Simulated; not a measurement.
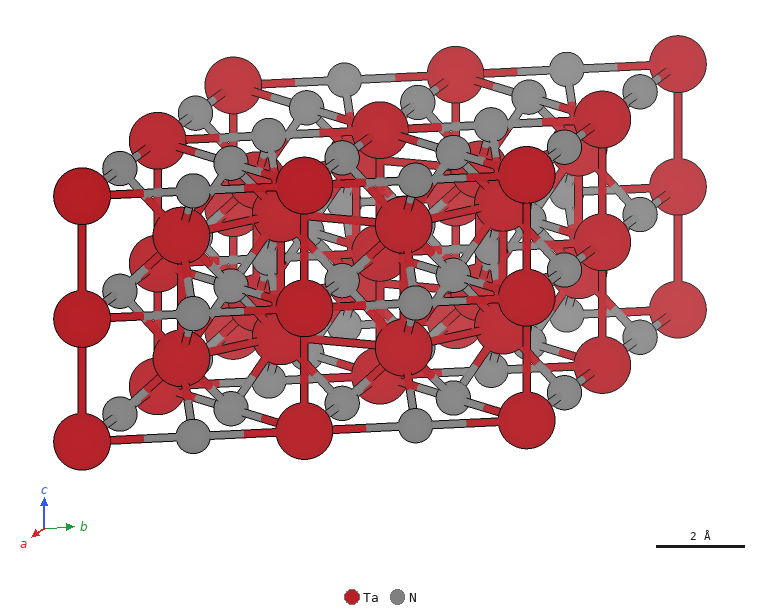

*The structure (ball-and-stick view of the cell of the calculation, repeated 2 × 2 × 2, seen slightly off an axis). An atom can appear more than once, as a periodic image.*

# Single-point calculation of TaN

- system: TaN (6 atoms in the cell)
- method: DFT, PBE, plane waves, PAW, spin-polarised

The structure derives from an entry of the Crystallography Open Database. Some settings of this run were made unusual or wrong on purpose.

**Input file**
```yaml
crystal:
  lattice:
    - [5.180346349916, 0.0, 0.0]
    - [-2.590173174958, 4.486311539429, 0.0]
    - [0.0, 0.0, 2.913227769774]
  atoms:
    - { symbol: Ta, position: [3.872240925038e-35, 5.268233766796e-36, 0.0], spin: 2.0 }
    - { symbol: Ta, position: [0.3333333333333, 0.6666666666667, 0.5], spin: -2.0 }
    - { symbol: Ta, position: [0.6666666666667, 0.3333333333333, 0.5], spin: -2.0 }
    - { symbol: "N", position: [0.5, -2.047723372253e-37, 0.0] }
    - { symbol: "N", position: [0.5, 0.5, 0.0] }
    - { symbol: "N", position: [0.0, 0.5, 0.0] }
basis:
  ecutwfc: 420
  ecutrho_ratio: 4
kpoints:
  mp_grid: { grid: [6, 6, 8] }
hamiltonian:
  xc: pbe
scf:
  occupations: { method: gaussian, width: 0.05 }
  max_iter: 75
output:
  forces: true
  stress: true
magnetization:
  spin_polarized: true
  initial_magnetization: 40
```

Command:
```bash
dft run input.yaml --threads 4 --pin off --max-ram 8192MiB --backend cpu --events-out ev --progress --plain --runs-dir out
```

**Output**
```
Warning: where an SCF of this run starts from atoms to list the orders of its open shells, N (sites 3, 4, 5, from 0) starts with 3.00 μB on its 2p shell, in the place of the 14.00 μB that the deck gives it: its open shells can hold no more by Hund's first rule. To start from spheres of the given moment, type scf.initial_density.shell_occupations: []
Engine: dft, aarch64-unknown-linux-gnu
Pseudopotentials: kind: paw
Pseudopotential: Ta, paw, valence charge 13, recommended cutoff 420 eV (normal), Ta.paw
Pseudopotential: N, paw, valence charge 5, recommended cutoff 420 eV (normal), N.paw
Functional definition: PBE
  parameter kappa = 0.804
  parameter beta = 0.06672455060314922
  exchange = pbe_x(kappa = kappa, mu = beta*pi^2/3)
  correlation = pbe_c(beta = beta)
Crystal: 6 atoms, lattice volume = 67.705 Å³
Basis set: ecut = 420 eV, 1287 PW (Γ), exchange–correlation on 72×72×40 points (8 copies of the dense FFT grid, shifted against one another)
Bands: 62, of which v1, the nominal top of the filled ones, is band 27 counted from 1 (26 counted from 0)
Symmetry: 24 space group operations
Space group: P6/mmm (ITA 191), of the structure as read, at distance tolerance 4.1e-5 Å
Magnetic group: BNS 191.233 (UNI 1463), of the structure as read, at distance tolerance 4.1e-5 Å
k-points: 35 of 288
Non-local potential: Ta, projectors of the file, l = 0: 3, l = 1: 2, l = 2: 2, l = 3: 1
Non-local potential: N, projectors of the file, l = 0: 2, l = 1: 2, l = 2: 1
PAW form: soft (Blöchl's): semilocal exchange-correlation on the pseudo side does not see the compensation charge
PAW one-centre angular grid: Ta, 590 points (default); XC on 64 Gauss nodes
PAW one-centre angular grid: N, 110 points (default); XC on 64 Gauss nodes
Initial density: superposition of atomic densities (chi_scale 0.1, normalization cell, long waves kept (reshape's long-wave potential 0.02 eV rms))
Starting moments: Σ|m| = 48 μB on 6 of 6 sites
Initial wavefunctions: pseudopotential atomic-orbital guess
Functional: x = pbe(κ = 0.804, μ = 0.2195149727645171), c = pbe(β = 0.06672455060314922)
SCF iter   1: F=—  HF=-30953.720715 eV  |F-HF|=—  |Δ(HF+E_count)|=         —  Δρ=1.69e-1 (↑1.69e-1 ↓1.43e-1)  dr2=4.31e0  dr2_m=1.45e1  M=0.148 μB ∫|m|=0.685 μB  β_m=0.30  ethr=3.10e-3  ⟨swp⟩=6.4  Hψ=19636  notcnv=0  defer=170
Mixer restart at iter 1: flushing history
preconditioner: auto → Resta (q_TF=auto, 2.627 Å⁻¹)  ε∞=2.6  [insulator: Δε(μ)=0.154 eV  Ē_g=19.329 eV  σ=0.050 eV  W_gap=0.61  n_scr=26 (ndim 8)  ℏωp=24.7 eV  f_vac=0.000  D(μ)=0.93/eV (n_scr^D=6)  ε∞_Penn≈2.6]
spin=Collinear: Resta preconditioning applied to the charge; magnetization (m = ρ↑ − ρ↓) channel mixes plain (no charge-response kernel on spin).
SCF iter   2: F=—  HF=-30950.279714 eV  |F-HF|=—  |Δ(HF+E_count)|=    3.44e0  Δρ=1.08e-1 (↑1.08e-1 ↓1.08e-1)  dr2=9.19e-1  dr2_m=7.04e0  M=0.125 μB ∫|m|=0.598 μB  β_m=0.59  ethr=3.10e-3  ⟨swp⟩=2.0  Hψ=6507  notcnv=0  defer=887
SCF iter   3: F=—  HF=-30952.603765 eV  |F-HF|=—  |Δ(HF+E_count)|=    2.32e0  Δρ=2.41e-2 (↑1.19e-2 ↓2.41e-2)  dr2=2.99e-1  dr2_m=1.70e-1  M=0.048 μB ∫|m|=0.211 μB  β_m=0.76  ethr=1.70e-3  ⟨swp⟩=3.0  Hψ=7818  notcnv=0  defer=891
SCF iter   4: F=—  HF=-30953.014146 eV  |F-HF|=—  |Δ(HF+E_count)|=   4.10e-1  Δρ=2.99e-3 (↑2.99e-3 ↓2.75e-3)  dr2=1.10e-2  dr2_m=4.12e-4  M=0.007 μB ∫|m|=0.034 μB  β_m=0.88  ethr=5.54e-4  ⟨swp⟩=2.9  Hψ=7759  notcnv=0  defer=888
SCF iter   5: F=—  HF=-30953.015589 eV  |F-HF|=—  |Δ(HF+E_count)|=   1.44e-3  Δρ=6.30e-4 (↑4.11e-4 ↓6.30e-4)  dr2=3.87e-4  dr2_m=1.00e-4  M=0.002 μB ∫|m|=0.010 μB  β_m=0.88  ethr=2.03e-5  ⟨swp⟩=2.6  Hψ=6120  notcnv=0  defer=883
SCF iter   6: F=—  HF=-30953.015509 eV  |F-HF|=—  |Δ(HF+E_count)|=   8.05e-5  Δρ=1.78e-4 (↑1.78e-4 ↓1.19e-4)  dr2=5.54e-5  dr2_m=1.98e-6  M=0.001 μB ∫|m|=0.002 μB  β_m=0.94  ethr=7.17e-7  ⟨swp⟩=2.2  Hψ=5226  notcnv=0  defer=883
SCF iter   7: F=—  HF=-30953.015496 eV  |F-HF|=—  |Δ(HF+E_count)|=   1.31e-5  Δρ=4.71e-5 (↑2.15e-5 ↓4.71e-5)  dr2=4.59e-6  dr2_m=4.17e-7  M=0.000 μB ∫|m|=0.001 μB  β_m=0.83  ethr=1.03e-7  ⟨swp⟩=2.0  Hψ=5328  notcnv=0  defer=884
SCF iter   8: F=—  HF=-30953.015496 eV  |F-HF|=—  |Δ(HF+E_count)|=   4.43e-7  Δρ=1.67e-5 (↑9.25e-6 ↓1.67e-5)  dr2=2.30e-7  dr2_m=8.95e-8  M=0.000 μB ∫|m|=0.000 μB  β_m=0.92  ethr=8.50e-9  ⟨swp⟩=1.1  Hψ=4347  notcnv=0  defer=884
SCF iter   9: F=—  HF=-30953.015496 eV  |F-HF|=—  |Δ(HF+E_count)|=   5.34e-8  Δρ=2.32e-6 (↑1.45e-6 ↓2.32e-6)  dr2=6.61e-9  dr2_m=9.05e-10  M=0.000 μB ∫|m|=0.000 μB  β_m=0.96  ethr=4.26e-10  ⟨swp⟩=2.3  Hψ=5023  notcnv=0  defer=884
SCF iter  10: F=—  HF=-30953.015496 eV  |F-HF|=—  |Δ(HF+E_count)|=   3.79e-9  Δρ=3.53e-7 (↑3.53e-7 ↓3.31e-7)  dr2=2.09e-10  dr2_m=3.11e-11  M=0.000 μB ∫|m|=0.000 μB  β_m=0.98  ethr=1.22e-11  ⟨swp⟩=2.0  Hψ=5364  notcnv=0  defer=884
SCF iter  11: F=-30953.015496 eV  HF=-30953.015496 eV  |F-HF|=3.27e-11  |Δ(HF+E_count)|=  1.64e-10  Δρ=9.10e-8 (↑8.48e-8 ↓9.10e-8)  dr2=1.87e-11  dr2_m=1.18e-12  M=0.000 μB ∫|m|=0.000 μB  ethr=1.00e-12  ⟨swp⟩=1.0  Hψ=9873  notcnv=0
SCF 1 converged in 11 iterations: F = -30953.015496 eV  dr2 = 1.87e-11
  greatest PAW one-centre occupation: 0.999 electrons in one spin orbital (limit 2), on the Ta atom at site 2 (counted from 0), in its partial waves of l = 0
```

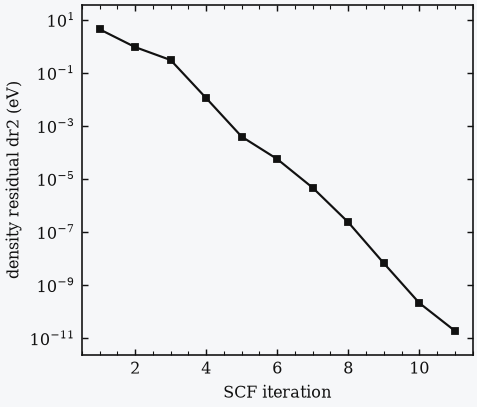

*Convergence of the self-consistent field: density residual dr2 against the SCF iteration.*

The residual falls at every step.

```
WARN: the starting moments were not kept: the SCF closed with an absolute magnetisation of 2.7e-6 μB, where they sum to 48 μB in size (6 sites). That is at most 0.1 of that sum. Measured as dr2_m measures the in/out step, that magnetisation stands 4.8e-13 eV from none, at or under the dr2_threshold of 1.0e-7 eV: it is no larger than a step whose dr2_m would equal this threshold. The system may hold no moment; this SCF shows only that its start led to no more than that. To try another start: raise the starting moments (crystal.atoms[].spin, magnetization.per_species, magnetization.initial_magnetization, or on a non-collinear deck that types none of these the spinor_matrix: blocks that start its atoms; where the total moment is fixed, keep their sum and leave initial_magnetization as it is; typed ones take the place of any that the run laid by itself, positive ones on a crystal's lanthanoids without a Hubbard term where scf.initial_density.shell_occupations: [] is typed) or, if the notice of its spin-set hold's release reads "site moments contracting" or "site moments show no strong build", lengthen the hold (scf.mixing.spin_hold: { on: { confirm: 4 } }). Each may lead to a state that holds a moment. A second SCF, from the converged charge density, with the starting moments and any scf.initial_density.shell_occupations laid on it anew, would have followed, and was not run: the deck does not ask for one (magnetization.retry_lost_moments is false, the default). To let it run, set magnetization.retry_lost_moments: true and run the deck again, where that key's refused combinations let it; where memory then withholds it, that run's warning says so.
SCF converged after 11 iterations
Magnetization: 0.0000 μB (27.0000 up, 27.0000 down)
Absolute magnetization: 0.0000 μB (∫|ρ↑−ρ↓|, with the PAW one-centre terms)
Spin contamination: 0.0000 ħ² per cell (⟨S²⟩ above its minimum at these occupations)
Per-site moments (μB) at R_I (Å): [(7.388113529205306e-7, 1.0684464346701457), (-1.288246755965122e-7, 0.8611332817491382), (-1.288246756501035e-7, 0.8611332817491382), (-4.682178733002106e-9, 0.8611332817491382), (-4.682178673072854e-9, 0.8611332817491382), (-4.682178711836817e-9, 0.8611332817491382)]
Free energy (F): -30953.015496 eV
Harris-Foulkes:  -30953.015496 eV  (|F-HF|=3.27e-11)
Internal energy: -30953.013997 eV  (E = F + TS)
E sigma→0 (E₀):  -30953.014747 eV
Entropy (-TS):   -0.001499 eV (-0.250 meV/atom)
Fermi energy:    19.685045 eV
--- Per-component energies (eV) ---
  E_band       = -212.615513
  E_kinetic    = 1500.569984
  E_local      = -2060.509532  (includes V_loc(G=0)·N_el)
  E_nonlocal   = 180.673344
  E_hartree    = 705.645225
  E_xc         = -839.485840
  E_vxc        = -846.608419  (∫ρ·V_xc dr)
  E_paw        = -25572.922506  (= ΣΔE_a)
  E_vpaw       = -398.032271  (= ΣTr[D̂ρ^β])
  E_aug_tail   = 0.000883  (compensation charges beyond the density's cutoff)
  E_ewald      = -4866.985555
  E_smearing   = -0.001499  (= −TS)
  E_closure    = 0.000000  (closes the sum)
  Σ components = -30953.015496   (vs F -30953.015496, Δ=0.00e0)
--- Forces (eV/Å), atoms counted from 1 ---
  atom   1  Ta    -0.00000000    -0.00000000     0.00000000
  atom   2  Ta     0.00000000     0.00000000     0.00000000
  atom   3  Ta     0.00000000     0.00000000     0.00000000
  atom   4  N     -0.00000000     0.00000000     0.00000000
  atom   5  N     -0.00000000    -0.00000000     0.00000000
  atom   6  N     -0.00000000     0.00000000     0.00000000
  max |Σ_I F_I| component: 9.25e-18 eV/Å
--- Stress (GPa, compression-positive) ---
       10.156490       0.000000       0.000000
       -0.000000      10.156490       0.000000
        0.000000       0.000000      10.187177
  P = ⅓ Tr σ = 10.1667 GPa (101.667 kbar)
--- Band table (eV; the first three rows and the last of 70) ---
  k-point 0 ↑: bands = ["-49.5511", "-49.5021", "-49.2010", "-16.4733", "-16.4733", "-16.0823", "-16.0823", "-15.8690", "-15.7554", "-15.7554", "-15.7282", "-14.9835", "1.2076", "4.4593", "4.4593", "9.4011", "12.4754", "12.4754", "13.4504", "13.4504", "14.0931", "16.4623", "16.6652", "16.6652", "17.1656", "17.6364", "18.4461", "18.4461", "20.4841", "20.4841", "20.9637", "21.8473", "21.8473", "22.8360", "22.9486", "22.9486", "23.3295", "23.3295", "27.6976", "27.6976", "27.8497", "28.8357", "28.8357", "30.0987", "30.0987", "33.6117", "35.4693", "36.9459", "37.1797", "37.1797", "39.1138", "39.1138", "39.6736", "39.6736", "39.6957", "41.3038", "42.7951", "42.7951", "43.0884", "43.8123", "44.3667", "44.6777"]
  k-point 1 ↑: bands = ["-49.5442", "-49.4954", "-49.1956", "-16.4505", "-16.4505", "-16.0583", "-16.0583", "-16.0140", "-15.8573", "-15.7531", "-15.7531", "-15.0811", "1.5550", "4.2946", "4.2946", "9.9641", "12.4789", "12.4789", "13.3486", "13.3486", "13.9116", "15.9055", "15.9055", "16.4707", "17.2415", "18.2922", "18.7822", "18.7822", "20.3705", "20.3705", "21.1319", "22.1214", "22.1214", "22.7361", "22.7361", "23.0030", "24.0944", "24.0944", "26.9562", "26.9562", "28.4715", "29.4763", "29.4763", "30.3167", "30.3167", "32.9070", "34.5686", "36.0303", "37.4636", "37.4636", "38.3249", "38.3249", "38.8008", "40.7764", "40.7764", "41.1499", "42.4927", "42.4927", "44.2673", "44.5867", "44.8643", "44.9864"]
  k-point 2 ↑: bands = ["-49.5276", "-49.4794", "-49.1827", "-16.3946", "-16.3946", "-16.3492", "-16.1584", "-15.9961", "-15.9961", "-15.7514", "-15.7514", "-15.3107", "2.4477", "3.9032", "3.9032", "11.4402", "12.2854", "12.2854", "12.7606", "13.2129", "13.2129", "15.1525", "15.1525", "17.4321", "17.6389", "18.9116", "18.9116", "19.5177", "19.5177", "19.9881", "21.5905", "22.6925", "22.6925", "23.1675", "23.1675", "23.4397", "25.4458", "25.4458", "25.6375", "25.6375", "29.2435", "30.5631", "30.5631", "31.0145", "31.1131", "31.1131", "33.3390", "34.3622", "37.2955", "37.2955", "37.7695", "37.7695", "38.2162", "39.6736", "41.5579", "42.1190", "42.1190", "42.4706", "42.4706", "43.6931", "45.4932", "45.5258"]
  k-point 34 ↓: bands = ["-49.4804", "-49.4804", "-49.1644", "-16.6904", "-16.6904", "-16.3718", "-16.1020", "-16.1020", "-15.8413", "-15.7594", "-15.7594", "-15.6028", "3.2772", "3.7965", "3.7965", "11.7533", "11.7533", "12.6727", "12.6727", "12.9984", "13.0737", "13.3554", "15.9771", "15.9771", "17.2199", "17.2199", "17.8342", "22.2310", "22.2310", "22.3832", "22.3832", "22.4054", "23.4854", "23.4854", "23.8173", "26.1698", "26.2519", "26.2519", "26.2553", "27.2208", "28.4930", "29.1406", "29.1406", "30.7497", "30.7497", "32.8581", "32.8581", "34.0352", "35.6728", "35.6728", "35.7998", "37.9740", "38.8471", "38.8471", "40.3550", "40.4465", "40.4465", "41.9460", "41.9460", "42.6083", "44.9916", "45.8277"]
```

**What the run reported**

```json
{"quantity": "outcome", "value": "converged"}
{"quantity": "space group (tolerance 0.01 Å)", "value": "P6/mmm (191)"}
{"quantity": "electrons treated", "value": "54"}
{"quantity": "free energy", "value": "−30953.0155 eV"}
{"quantity": "Fermi energy", "value": "19.685 eV"}
{"quantity": "net moment of the cell", "value": "0.00 μB"}
{"quantity": "integrated absolute moment", "value": "0.00 μB"}
{"quantity": "pressure", "value": "10.17 GPa"}
{"quantity": "largest force (length of the vector)", "value": "under 0.001 eV/Å"}
{"quantity": "hardware", "value": "4 threads of Arm Neoverse V1, 24 GiB of memory available, shared host"}
{"quantity": "wall time", "value": "14 s (CPU time 54 s)"}
{"quantity": "peak memory", "value": "0.63 GiB"}
```

**Notes**

A setting was made wrong on purpose: a spin that needn't suit the system (`magnetization`). It hardly changed the energy here: the run converged to that of the sound run within 1 meV per atom. The program warns: starting moments were lost or changed.
